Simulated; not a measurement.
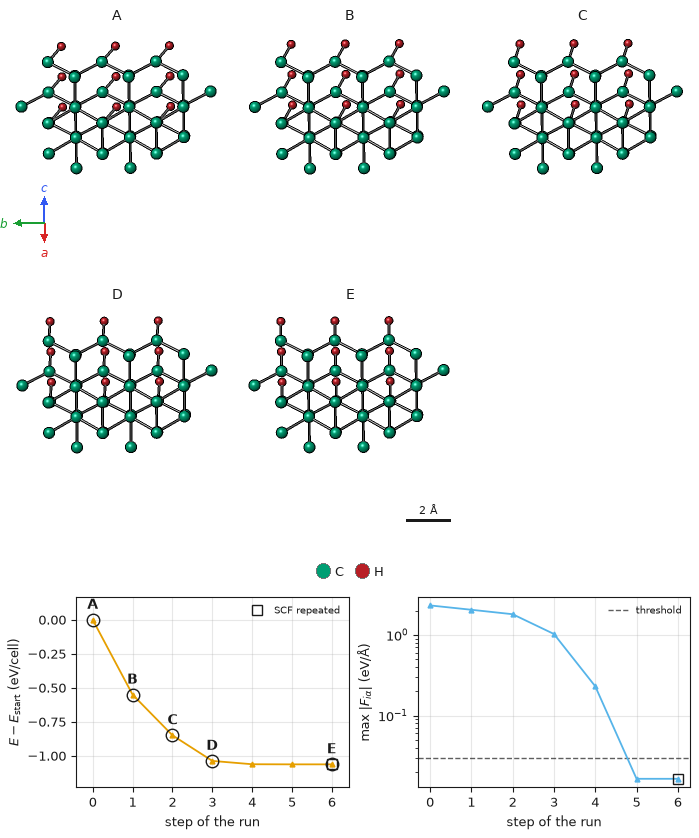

Frames of a constrained relaxation of a slab of composition HC$_{10}$ (cut from the Fd-3m phase), marked on the history of the run. A ball-and-stick model of the atoms within 5.0 Å of the atom that moves most (axes of the 2 × 3 repeat of the cell, outlined in the plane, without the vacuum), seen from a free direction.

Case: H put at a bridge C-C site. The slab is the (1 0 0) face of C with H on it. 5 atoms are held fixed.

Level of theory: DFT PBEsol, scalar-relativistic, plane waves, PAW. Set-up: plane-wave cutoff 420 eV; k-point mesh 11 × 11 × 1; occupations gaussian; smearing width 0.05 eV; collinear spin; dipole correction; atoms relaxed in a fixed cell; force threshold 0.03 eV/Å; at most 70 steps.

### What happens along the run?

After 5 accepted moves (6 points after the start) the energy has fallen by 1.062 eV per cell of the calculation. Largest force component left free by the constraints: 2.3 eV/Å at the start, 0.016 eV/Å at the end. 1 step only repeated the SCF at the same geometry. The H atom moves most: 0.67 Å at 70° to the normal (+c side). By element the largest moves are H 0.67 Å, C 0.02 Å. The lattice vectors keep their values. Near-neighbour distances that change, for instance: C–C 1.559 → 1.570 Å, C–H 1.081 → 1.091 Å. Bond angles that change, for instance: C–C–H 86.4° → 122.0°, C–C–H 157.5° → 122.0°. The program noted that the starting moments weren't kept. From step 0 to 1: the H atom moves most (0.19 Å), energy −0.550 eV per cell of the calculation. From step 1 to 2: the H atom moves most (0.20 Å), energy −0.299 eV per cell of the calculation. From step 2 to 3: the H atom moves most (0.19 Å), energy −0.188 eV per cell of the calculation. From step 3 to 6: the H atom moves most (0.11 Å), energy −25.3 meV per cell of the calculation.

Limits of the set-up: the periodic images lie only 2.5 Å apart, so the values are limited by the cell's size.

The PBEsol relaxation behind this (11 atoms in its input) took 4.8 min of wall time on 2 threads of Arm Neoverse V2, with a peak memory of 0.6 GiB. The command was `dft run input.yaml --threads 2 --pin off --max-ram 5120MiB --backend cpu --events-out ev --progress --plain --runs-dir out`. The host was shared, so the time is rough. The program was a development build.
